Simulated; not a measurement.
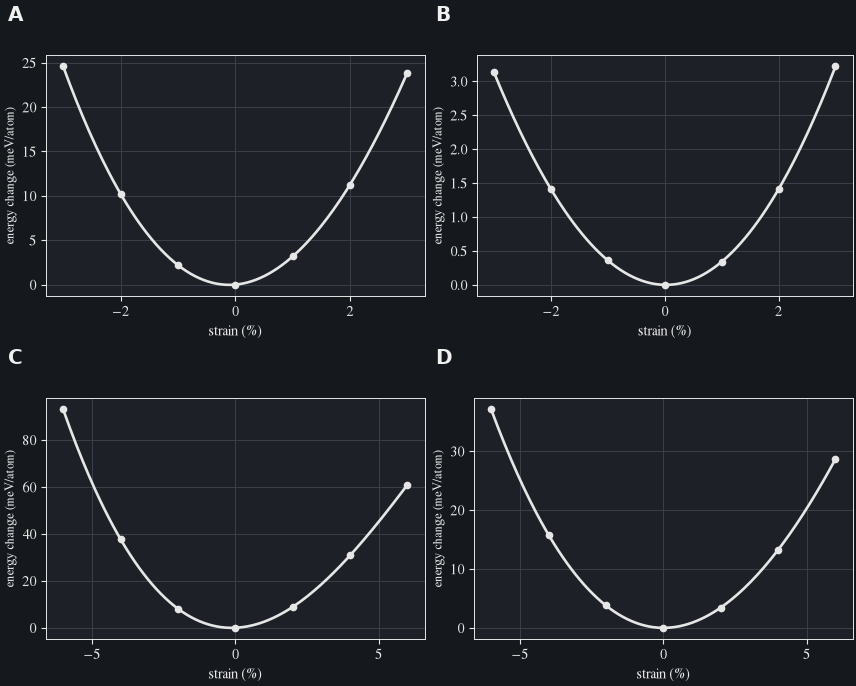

Each panel shows the energy change against strain for one of these solids: Cu, P6_3/mmc (No. 194), 12.0 Å³/atom, strain kind biaxial ab; Ru, P6_3/mmc (No. 194), 13.8 Å³/atom, strain kind clamped c; TiAl₃, Pm-3m (No. 221), 15.8 Å³/atom, strain kind clamped c; ZnS, F-43m (No. 216), 20.1 Å³/atom, strain kind uniaxial c.

Calculation: energy, stress and cell of a relaxed crystal along a series of strains, atoms and what the cell freedom names relaxed within the symmetry; stress is positive in compression; plane waves with PAW datasets, Γ-centred k mesh; energies extrapolated to zero smearing. Level: PBE, no spin polarisation.

**Which panel belongs to which solid?**

A is Ru (energy change from 0.00 meV/atom to 24.59 meV/atom); B is ZnS (energy change from 0.00 meV/atom to 3.22 meV/atom); C is Cu (energy change from 0.00 meV/atom to 93.01 meV/atom); D is TiAl₃ (energy change from 0.00 meV/atom to 37.10 meV/atom).

For Cu, limits of the calculation: given cell holds a small stress on this mesh.

For Ru, limits of the calculation: given cell holds a small stress on this mesh.

Wall times with 2 to 4 atoms in the input: PBE single point (16 runs), 3.5 to 11 s each; PBE cell relaxation (12 runs), 27 to 84 s each. They ran on one thread of various AMD EPYC, Arm Neoverse and Intel Xeon processors. Each time covers all that its run computed. The hosts were shared, and the program was a development build.
